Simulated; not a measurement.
System: BaMg$_{2}$Sb$_{2}$, space group P-3m1, 5 atoms in the cell, relaxed with r2SCAN.

```cif
data_structure
_symmetry_space_group_name_H-M 'P-3m1'
_symmetry_Int_Tables_number 164
_cell_length_a 4.7904
_cell_length_b 4.7904
_cell_length_c 8.1913
_cell_angle_alpha 90.000
_cell_angle_beta 90.000
_cell_angle_gamma 120.000
_cell_volume 162.79
loop_
_atom_site_label
_atom_site_type_symbol
_atom_site_symmetry_multiplicity
_atom_site_Wyckoff_symbol
_atom_site_fract_x
_atom_site_fract_y
_atom_site_fract_z
_atom_site_occupancy
Ba1 Ba 1 a 0.00000 0.00000 0.00000 1
Mg1 Mg 2 d 0.33333 0.66667 0.62311 1
Sb1 Sb 2 d 0.33333 0.66667 0.26924 1
```

PBE, built-in PAW set, no spin polarisation, no spin-orbit coupling, 6×6×4 k mesh, 420 eV cutoff, Fermi-Dirac smearing of 0.02 eV.

Predict the main features of the density of states.

There is a gap; over the k points computed it is 0.88 eV (indirect; the smallest direct gap on the k mesh is 1.50 eV). Within the window shown, the tallest peak of the filled states lies 1.2 eV under the valence-band top, at about 5.8 states per eV and cell.

Spin-orbit coupling is left out, which matters for Sb. LDA, GGA and most meta-GGA functionals understate gaps.

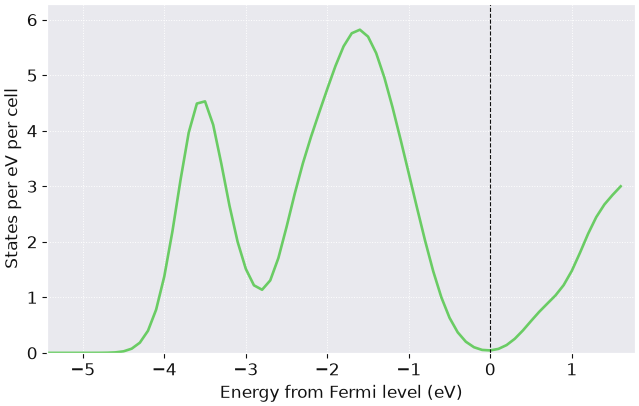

Density of states. Energies are counted from the Fermi level. The DOS curve is built from the levels of the k mesh with Gaussians 0.55 eV wide, which also blur the band edges; ripples of that width can come from the mesh.

Time and hardware: the PBE band structure behind this (5 atoms in its input) took 6.4 s on 2 threads of AMD EPYC 7R13 (Zen 3). Launch command: `dft run input.yaml --threads 2 --pin off --max-ram 20275MiB --backend cpu --events-out ev --progress --plain --runs-dir out`. The host was shared, and the program was a development build.
